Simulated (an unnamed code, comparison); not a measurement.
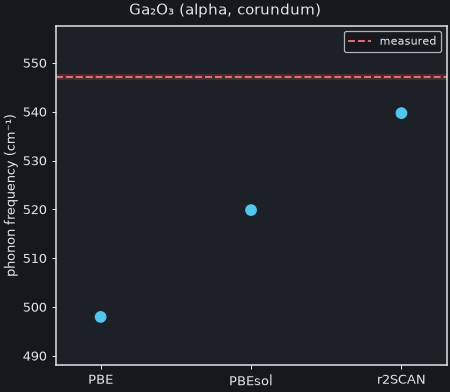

How it was computed, with the unnamed code: density functional and related methods for the ideal system with static nuclei, beside a published experiment.

```json
{"setting": "measurement temperature", "value": "300 K"}
```

Cell as given: a = 5.346 Å, b = 5.346 Å, c = 5.346 Å, α = 55.75°, β = 55.75°, γ = 55.75°; 10 atoms.

Figure. Phonon frequency (A2u no.2) by several levels of theory beside the measured value for Ga₂O₃ (alpha, corundum), space group R-3c (No. 167).

The measurement: infrared spectroscopic ellipsometry; epitaxial films on m-plane and c-plane sapphire.

Settings: PBE: 420 eV, k mesh 9×9×9, own relaxed cell; PBEsol: 420 eV, k mesh 6×6×6, own relaxed cell; r2SCAN: 500 eV, k mesh 6×6×6, own relaxed cell.

Where a cell is printed it is the start; the values come from the cell relaxed at the level named.

The measured value is 547.1 ± 0.6 cm⁻¹. Nearest: r2SCAN. From nearest to farthest: r2SCAN 539.7 (−1.3 %); PBEsol 519.9 (−5.0 %); PBE 498.0 (−9.0 %) (values in cm⁻¹). All levels lie below the measurement.

Keep in mind: about the measurement and the calculation: same mode; the paper counts downwards, so its A2u-1 is the upper A2u level; runs made as convergence tests (coarser mesh, lower cutoff, thinner slab) are left out here.

Notes kept with the whole set of runs made for this paper; some concern runs or levels that aren't shown here:
- Warning in the output of PBE, coarse k mesh gamma on 3×3×3: WARN: field response: ε∞ stands inside a basis, on 6×6×6 points; the force constants stand on the 3×3×3 k-mesh, whose period is 10.74 times the interband length at k = (0.0000, 0.0000, 0.0000), direct gap 2.636 eV, under 14: take them and everything formed from them as unconverged, and compare with a denser kpoints.mp_grid
- The levels marked 'coarse k mesh' or 'cutoff lowered' are unconverged on purpose, to show what the saving costs.
- The runs used are flagged as follows: the k mesh is coarse for the response to a field (PBE, coarse k mesh gamma on 3×3×3).
- A check of the database entry that serves as start cell says: measured hot, at 773 K. It is no reference to that extent; relaxed levels don't depend on it.
- Finished on this crystal but giving none of the quantities compared: PBEsol+SOC, G0W0 on PBE, dielectric-dependent PBE0, r2SCANh.

Run times: 12 of the runs behind this (unnamed code) took 10 s to 38 min of wall time each (median 1.9 min), on 1 to 4 threads of various AMD EPYC, Arm Neoverse and Intel Xeon processors. For example: PBEsol cell relaxation (10 atoms), 10 s on 4 threads; r2SCAN cell relaxation (10 atoms), 12 s on 4 threads; PBE cell relaxation (2 runs, 10 atoms), 10 to 34 s each on 1 to 4 threads; r2SCAN phonon run, 7.7 min on 4 threads; PBEsol phonon run, 8.7 min on 4 threads; PBE phonon run (2 runs), 3.3 to 38 min each on 1 to 4 threads. Each time covers all that its run computed. The hosts were shared, so the times are rough. The unnamed code was a development build.
